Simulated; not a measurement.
# Te2Mo: reference runs

How does Te2Mo come out in PBE? The cell is run as given and disturbed.

All numbers are computed with an electronic-structure code; they aren't measurements. Logs are shortened: lines on timing, memory, paths and dates and some standing lists are left out, and cuts for length are marked.

## (1) The structure

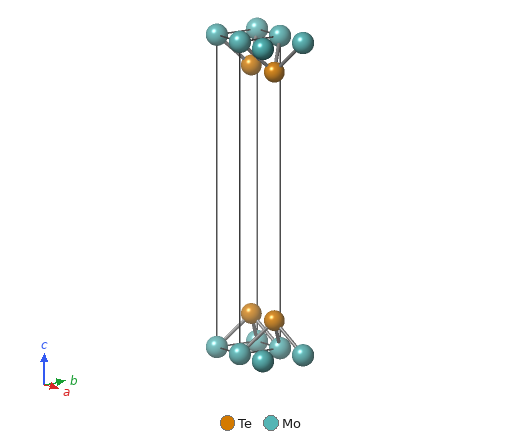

The structure, seen slightly off an axis (tellurium orange, molybdenum teal).

## (2) Single point, PBE

Input file input.yaml:

```yaml
crystal:
  lattice:
    - [3.560232814, 0.0, 0.0]
    - [-1.780116407, 3.0832520603, 0.0]
    - [0.0, 0.0, 17.52405782]
  atoms:
    - { symbol: Te, position: [0.3333333333, 0.6666666667, 0.10214455] }
    - { symbol: Te, position: [0.3333333333, 0.6666666667, 0.89785545] }
    - { symbol: Mo, position: [0.0, 0.0, 0.0] }
kpoints:
  mp_grid: { grid: [9, 9, 2] }
scf:
  occupations: { method: fermi_dirac, width: 0.05 }
hamiltonian:
  xc: pbe
  pseudopotentials: { kind: all_electron, lapw: { basis_error: 0.001 } }
output:
  forces: true
  stress: true
  eigenvalues: true
  populations: true
```

Potentials or basis: all-electron LAPW, scalar-relativistic.

Launch:

```sh
dft run input.yaml --threads 2 --pin off --max-ram 6144MiB --backend cpu --events-out ev --progress --plain --runs-dir out
```

What it wrote:

```text
Warning: RAYON_NUM_THREADS=2 ignored (pool sized by the plan → 2); use --threads N
Te: projections on atomic orbitals take those of the free atom 1s2 2s2 2p6 3s2 3p6 3d10 4s2 4p6 4d10 5s2 5p4, of charge +0.00 (hamiltonian.pseudopotentials.projection_atoms)
Mo: projections on atomic orbitals take those of the free atom 1s2 2s2 2p6 3s2 3p6 3d10 4s2 4p6 4d5 5s1, of charge +0.00 (hamiltonian.pseudopotentials.projection_atoms)
LAPW: plane waves up to 8.241 Å⁻¹, error target 1.0e-3 eV per atom; small_component_spin mean_spin; Mo in spheres of 1.346 Å, 30 of its electrons in bands, Dirac shells []; Te in spheres of 1.380 Å, 24 of its electrons in bands, Dirac shells [] (how accurate: hamiltonian.pseudopotentials.lapw.basis_error, Limitations)
Engine: dft, aarch64-unknown-linux-gnu
Pseudopotentials: kind: all_electron
Pseudopotential: Te, LAPW, valence charge 24, lapw/all_electron/scalar/gaussian/Te, Koelling and Harmon's equation, gaussian nucleus
Pseudopotential: Mo, LAPW, valence charge 30, lapw/all_electron/scalar/gaussian/Mo, Koelling and Harmon's equation, gaussian nucleus
Functional definition: PBE
  parameter kappa = 0.804
  parameter beta = 0.06672455060314922
  exchange = pbe_x(kappa = kappa, mu = beta*pi^2/3)
  correlation = pbe_c(beta = beta)
Crystal: 3 atoms, lattice volume = 192.363 Å³
Basis set: ecut = 258.75528280641424 eV, 1833 PW (Γ), exchange–correlation at level 2
Bands: 47, of which v1, the nominal top of the filled ones, is band 39 counted from 1 (38 counted from 0)
Symmetry: 12 space group operations
Space group: P-6m2 (ITA 187), of the structure as read, at distance tolerance 5.8e-5 Å
k-points: 24 of 162 (time reversal used)
Non-local potential: Te, projectors of the file, none
Non-local potential: Mo, projectors of the file, none
Initial density: superposition of atomic densities (neutral atoms: chi_scale 0, normalization atom)
Initial wavefunctions: plane waves of lowest kinetic energy (no species holds an atomic orbital)
Functional: x = pbe(κ = 0.804, μ = 0.2195149727645171), c = pbe(β = 0.06672455060314922)
iter 1 solved again at ethr=1.42e-3 eV; its pass at ethr=1.00e-1 eV (dr2=1.11e0 eV) is discarded
SCF iter   1: F=—  HF=-479948.021679 eV  |F-HF|=—  |Δ(HF+E_count)|=         —  Δρ=2.12e-2  dr2=1.11e0  ethr=1.42e-3  ⟨swp⟩=2.5  Hψ=7298  notcnv=0
preconditioner: auto → Resta (q_TF=auto, 2.347 Å⁻¹)  ε∞=2.6  [insulator: Δε(μ)=1.061 eV  Ē_g=8.968 eV  σ=0.050 eV  W_gap=1.00  n_scr=54 (ndim 8)  ℏωp=11.4 eV  f_vac=0.600  D(μ)=0.00/eV (n_scr^D=0)  ε∞_Penn≈2.6  vacuum switching on, ρ_ref=5.8e-3 e/Å³]
SCF iter   2: F=—  HF=-479947.938748 eV  |F-HF|=—  |Δ(HF+E_count)|=   8.29e-2  Δρ=1.99e-2  dr2=3.87e0  ethr=1.42e-3  ⟨swp⟩=3.0  Hψ=3642  notcnv=0
SCF iter   3: F=—  HF=-479947.432941 eV  |F-HF|=—  |Δ(HF+E_count)|=   5.06e-1  Δρ=8.93e-3  dr2=1.81e-1  ethr=1.42e-3  ⟨swp⟩=3.1  Hψ=3461  notcnv=0
SCF iter   4: F=—  HF=-479947.370314 eV  |F-HF|=—  |Δ(HF+E_count)|=   6.26e-2  Δρ=3.06e-3  dr2=2.16e-2  ethr=2.32e-4  ⟨swp⟩=2.9  Hψ=3511  notcnv=0  defer=1
SCF iter   5: F=—  HF=-479947.368646 eV  |F-HF|=—  |Δ(HF+E_count)|=         —  Δρ=7.79e-4  dr2=2.39e-3  ethr=2.77e-5  ⟨swp⟩=2.6  Hψ=3417  notcnv=0
the basis was enlarged: its passes take 290.7 KiB over the memory plan, 2 of 2 planned eigensolver slots
iter 6 solved again at ethr=1.03e-7 eV; its pass at ethr=3.07e-6 eV (dr2=8.06e-5 eV) is discarded
SCF iter   6: F=—  HF=-479947.368940 eV  |F-HF|=—  |Δ(HF+E_count)|=   2.94e-4  Δρ=1.19e-4  dr2=8.09e-5  ethr=1.03e-7  ⟨swp⟩=2.0  Hψ=5596  notcnv=0
SCF iter   7: F=—  HF=-479947.368973 eV  |F-HF|=—  |Δ(HF+E_count)|=   3.32e-5  Δρ=4.93e-5  dr2=1.04e-5  ethr=1.03e-7  ⟨swp⟩=3.0  Hψ=3387  notcnv=0
SCF iter   8: F=—  HF=-479947.368974 eV  |F-HF|=—  |Δ(HF+E_count)|=   9.66e-7  Δρ=1.10e-5  dr2=2.98e-7  ethr=1.34e-8  ⟨swp⟩=3.0  Hψ=3346  notcnv=0
SCF iter   9: F=-479947.368974 eV  HF=-479947.368974 eV  |F-HF|=2.62e-9  |Δ(HF+E_count)|=   2.28e-7  Δρ=3.46e-6  dr2=3.63e-8  ethr=3.83e-10  ⟨swp⟩=3.0  Hψ=3446  notcnv=0
SCF 1 converged in 9 iterations: F = -479947.368974 eV  dr2 = 3.63e-8
SCF converged after 9 iterations
Free energy (F): -479947.368974 eV
Harris-Foulkes:  -479947.368974 eV  (|F-HF|=2.62e-9)
Internal energy: -479947.368973 eV  (E = F + TS)
E sigma→0 (E₀):  -479947.368974 eV
Entropy (-TS):   -0.000002 eV (-0.001 meV/atom)
Fermi energy:    3.221329 eV
--- Per-component energies (eV) ---
  E_band       = -7298.363224
  E_kinetic    = 504688.803903
  E_xc         = -12954.682262
  E_electrostatic = -971681.490614  (all electrons and nuclei)
  E_smearing   = -0.000002  (= −TS)
  E_closure    = 0.000000  (closes the sum)
  E_atoms      = -479929.394800  (free atoms, spherical and without spin; not in F)
  Σ components = -479947.368974   (vs F -479947.368974, Δ=0.00e0)
  Basis errors (estimates in eV, not in F): energy 4.4e-4 per atom: plane waves 4.0e-4 (2.3e-4 summed), levels above the bands 2.0e-57, relativity 7.9e-8, radial functions 4.4e-5, core shells 2.4e-7; eigenvalues (radial functions only) 1.0e-6; not estimated: angular momenta, meshes, grids; target (lapw.basis_error) 1.0e-3; muffin-tin radii Mo 1.346 Å, Te 1.380 Å
--- Forces (eV/Å), atoms counted from 1 ---
  atom   1  Te     0.00000000    -0.00000000     0.21690764
  atom   2  Te    -0.00000000    -0.00000000    -0.21690764
  atom   3  Mo    -0.00000000    -0.00000000     0.00000000
  max |Σ_I F_I| component: 1.05e-16 eV/Å
--- Stress (GPa, compression-positive) ---
        0.153509       0.000000       0.000000
        0.000000       0.153509       0.000000
        0.000000       0.000000       0.647813
  P = ⅓ Tr σ = 0.3183 GPa (3.183 kbar)
--- Band table (eV; the first three rows and the last of 24) ---
  k-point 0: bands = ["-372.8654", "-372.8294", "-372.8294", "-214.7317", "-214.7272", "-214.7272", "-214.7008", "-214.7008", "-156.3579", "-156.3579", "-106.4216", "-106.4216", "-106.4216", "-106.4216", "-106.3540", "-106.3539", "-57.9744", "-33.7954", "-33.7954", "-33.7833", "-33.7833", "-33.7331", "-33.7331", "-33.7223", "-33.7223", "-33.7113", "-33.7017", "-32.1139", "-31.9971", "-31.9971", "-9.8441", "-8.8698", "-2.2223", "1.0015", "1.0015", "1.0634", "1.7900", "1.7900", "2.3033", "5.7492", "5.7492", "6.0410", "6.0410", "6.8609", "7.3369", "8.2208", "8.9849"]
  k-point 1: bands = ["-372.8654", "-372.8294", "-372.8294", "-214.7317", "-214.7272", "-214.7272", "-214.7008", "-214.7008", "-156.3579", "-156.3579", "-106.4216", "-106.4216", "-106.4216", "-106.4216", "-106.3540", "-106.3539", "-57.9744", "-33.7954", "-33.7954", "-33.7833", "-33.7833", "-33.7331", "-33.7331", "-33.7223", "-33.7223", "-33.7113", "-33.7017", "-32.1139", "-31.9971", "-31.9971", "-9.8441", "-8.8698", "-2.2223", "1.0015", "1.0015", "1.0634", "1.7900", "1.7900", "2.3033", "5.7492", "5.7492", "6.0410", "6.0410", "6.9901", "7.0974", "8.6542", "8.7544"]
  k-point 2: bands = ["-372.8654", "-372.8294", "-372.8294", "-214.7317", "-214.7272", "-214.7272", "-214.7008", "-214.7008", "-156.3579", "-156.3579", "-106.4216", "-106.4216", "-106.4216", "-106.4216", "-106.3540", "-106.3539", "-57.9735", "-33.7941", "-33.7929", "-33.7852", "-33.7812", "-33.7340", "-33.7335", "-33.7253", "-33.7225", "-33.7104", "-33.7005", "-32.1063", "-32.0119", "-31.9997", "-9.6797", "-8.7572", "-2.0432", "0.6372", "0.7198", "1.1370", "1.5758", "1.9436", "2.2729", "5.1694", "5.2192", "5.6981", "5.8933", "7.1178", "7.5416", "8.5073", "9.5686"]
  k-point 23: bands = ["-372.8654", "-372.8294", "-372.8294", "-214.7317", "-214.7272", "-214.7272", "-214.7008", "-214.7008", "-156.3579", "-156.3579", "-106.4217", "-106.4217", "-106.4217", "-106.4217", "-106.3540", "-106.3539", "-57.9658", "-33.7995", "-33.7792", "-33.7728", "-33.7724", "-33.7512", "-33.7389", "-33.7274", "-33.7273", "-33.7052", "-33.6906", "-32.1019", "-32.0598", "-32.0425", "-7.6468", "-7.3916", "-1.7524", "-1.6049", "-1.0527", "-0.2297", "-0.1748", "1.0170", "2.6939", "3.7441", "4.6482", "5.2154", "6.7448", "7.7862", "7.9089", "10.0868", "11.0263"]
--- Löwdin populations: 3 sites ---
  site symbol       q [e]
     0     Te     51.8983
     1     Te     51.8983
     2     Mo     42.0108
  spilling = 0.001319 (of n_electrons = 146.000000)
```

Run time: 60 s. Hardware: 2 threads of Arm Neoverse V1, shared host; peak memory 0.59 GiB.

Results:

```
Free energy            : -479947.3690 eV
Largest force          : 0.217 eV/Å
Band gap on the k mesh : 1.05 eV, direct
```

Forces in eV/Å, atoms in the order of the input:
```
Te   0.000  0.000  0.217
Te   0.000  0.000 -0.217
Mo   0.000  0.000  0.000
```

Levels at points of the mesh, in eV from the valence-band top:
| k point | band 37 | band 38 | band 39 | band 40 | band 41 | band 42 |
| --- | --- | --- | --- | --- | --- | --- |
| (0.00, 0.00, 0.00) | -0.90 | -0.90 | -0.39 | 3.06 | 3.06 | 3.35 |
| (0.00, 0.00, -0.50) | -0.90 | -0.90 | -0.39 | 3.06 | 3.06 | 3.35 |

Caveat: spin-orbit coupling is left out, which moves the levels of the heavy elements.

## (3) Single point, PBE (atoms moved at random, drawn with an rms of 0.05 Å)

Edit input.yaml of step 2 so:

```diff
@@ -6,5 +6,5 @@
   atoms:
-    - { symbol: Te, position: [0.3333333333, 0.6666666667, 0.10214455] }
-    - { symbol: Te, position: [0.3333333333, 0.6666666667, 0.89785545] }
-    - { symbol: Mo, position: [0.0, 0.0, 0.0] }
+    - { symbol: Te, position: [0.330865, 0.670728, 0.099497] }
+    - { symbol: Te, position: [0.342878, 0.66316, 0.897984] }
+    - { symbol: Mo, position: [-0.027059, -0.019396, 0.001144] }
 kpoints:
```

Potentials or basis: all-electron LAPW, scalar-relativistic.

Launch:

```sh
dft run input.yaml --threads 2 --pin off --max-ram 6144MiB --backend cpu --events-out ev --progress --plain --runs-dir out
```

What it wrote:

```text
Warning: RAYON_NUM_THREADS=2 ignored (pool sized by the plan → 2); use --threads N
Te: projections on atomic orbitals take those of the free atom 1s2 2s2 2p6 3s2 3p6 3d10 4s2 4p6 4d10 5s2 5p4, of charge +0.00 (hamiltonian.pseudopotentials.projection_atoms)
Mo: projections on atomic orbitals take those of the free atom 1s2 2s2 2p6 3s2 3p6 3d10 4s2 4p6 4d5 5s1, of charge +0.00 (hamiltonian.pseudopotentials.projection_atoms)
LAPW: plane waves up to 8.607 Å⁻¹, error target 1.0e-3 eV per atom; small_component_spin mean_spin; Mo in spheres of 1.291 Å, 30 of its electrons in bands, Dirac shells []; Te in spheres of 1.334 Å, 24 of its electrons in bands, Dirac shells [] (how accurate: hamiltonian.pseudopotentials.lapw.basis_error, Limitations)
[... 1 set-up line as earlier in the session ...]
[... 64 lines left out ...]
  k-point 2: bands = ["-372.8367", "-372.8040", "-372.7996", "-214.7031", "-214.6998", "-214.6968", "-214.6758", "-214.6698", "-156.4088", "-156.3480", "-106.4747", "-106.4701", "-106.4174", "-106.4117", "-106.4045", "-106.3428", "-57.9726", "-33.8385", "-33.8372", "-33.7969", "-33.7922", "-33.7806", "-33.7735", "-33.7572", "-33.7322", "-33.7240", "-33.7001", "-32.1124", "-32.0176", "-32.0081", "-9.7594", "-8.7688", "-2.1133", "0.4669", "0.7453", "1.0417", "1.3729", "2.0108", "2.3375", "4.9344", "5.3020", "5.6445", "6.1590", "7.1309", "7.5562", "8.5261", "9.5334"]
  k-point 81: bands = ["-372.8367", "-372.8040", "-372.7996", "-214.7031", "-214.6998", "-214.6968", "-214.6758", "-214.6698", "-156.4088", "-156.3480", "-106.4747", "-106.4702", "-106.4174", "-106.4118", "-106.4045", "-106.3428", "-57.9663", "-33.8425", "-33.8219", "-33.8030", "-33.7884", "-33.7808", "-33.7703", "-33.7522", "-33.7416", "-33.7277", "-33.6928", "-32.1287", "-32.0521", "-32.0268", "-8.2313", "-7.8335", "-2.1580", "-1.3321", "-0.6029", "0.2139", "1.0522", "1.3066", "2.2308", "4.1106", "4.2838", "5.3951", "6.4013", "7.7973", "9.1724", "9.2560", "10.0398"]
--- Löwdin populations: 3 sites ---
  site symbol       q [e]
     0     Te     51.8727
     1     Te     51.9014
     2     Mo     42.0304
  spilling = 0.001338 (of n_electrons = 146.000000)
```

populations.tsv:

```text
# site	symbol	l	j	q
# orbitals = lowdin
# n_electrons = 146.000000
# spilling = 0.001338
# projection_atom_Te: 1s2 2s2 2p6 3s2 3p6 3d10 4s2 4p6 4d10 5s2 5p4
# projection_atom_Mo: 1s2 2s2 2p6 3s2 3p6 3d10 4s2 4p6 4d5 5s1
0	Te	0_1S	-	1.999999
0	Te	0_2S	-	1.999956
0	Te	0_3S	-	1.999347
0	Te	0_4S	-	1.991863
0	Te	0_5S	-	1.799477
0	Te	1_2P	-	6.000000
0	Te	1_3P	-	5.999970
0	Te	1_4P	-	5.997224
0	Te	1_5P	-	4.087027
0	Te	2_3D	-	9.999999
0	Te	2_4D	-	9.997860
1	Te	0_1S	-	1.999999
1	Te	0_2S	-	1.999961
1	Te	0_3S	-	1.999431
1	Te	0_4S	-	1.992874
1	Te	0_5S	-	1.816717
1	Te	1_2P	-	6.000000
1	Te	1_3P	-	5.999974
1	Te	1_4P	-	5.997554
1	Te	1_5P	-	4.096793
1	Te	2_3D	-	9.999999
1	Te	2_4D	-	9.998131
2	Mo	0_1S	-	1.999998
2	Mo	0_2S	-	1.999920
2	Mo	0_3S	-	1.998588
2	Mo	0_4S	-	1.971324
2	Mo	0_5S	-	0.557613
2	Mo	1_2P	-	6.000000
2	Mo	1_3P	-	5.999975
2	Mo	1_4P	-	5.995277
2	Mo	2_3D	-	9.999983
2	Mo	2_4D	-	5.507761
```

Run time: 3.9 min. Hardware: 2 threads of Arm Neoverse V1, shared host; peak memory 1.1 GiB.

What came out:

- Free energy: -479947.2564 eV
- Largest force: 1.708 eV/Å
- Band gap on the k mesh: 1.02 eV, direct

Forces on the atoms (eV/Å):
```
Te  -0.405 -0.551  1.140
Te  -0.693 -0.372 -0.212
Mo   1.098  0.923 -0.928
```

Levels at points of the mesh, in eV from the valence-band top:
| k point | band 35 | band 36 | band 37 | band 38 | band 39 | band 40 | band 41 | band 42 | band 43 | band 44 |
| --- | --- | --- | --- | --- | --- | --- | --- | --- | --- | --- |
| (0.00, 0.00, 0.00) | -1.71 | -1.59 | -1.15 | -0.68 | -0.30 | 2.76 | 3.18 | 3.46 | 3.59 | 4.23 |
| (0.00, 0.00, -0.50) | -1.71 | -1.59 | -1.15 | -0.68 | -0.30 | 2.76 | 3.18 | 3.46 | 3.59 | 4.35 |

Caveat: spin-orbit coupling is left out, which moves the levels of the heavy elements.
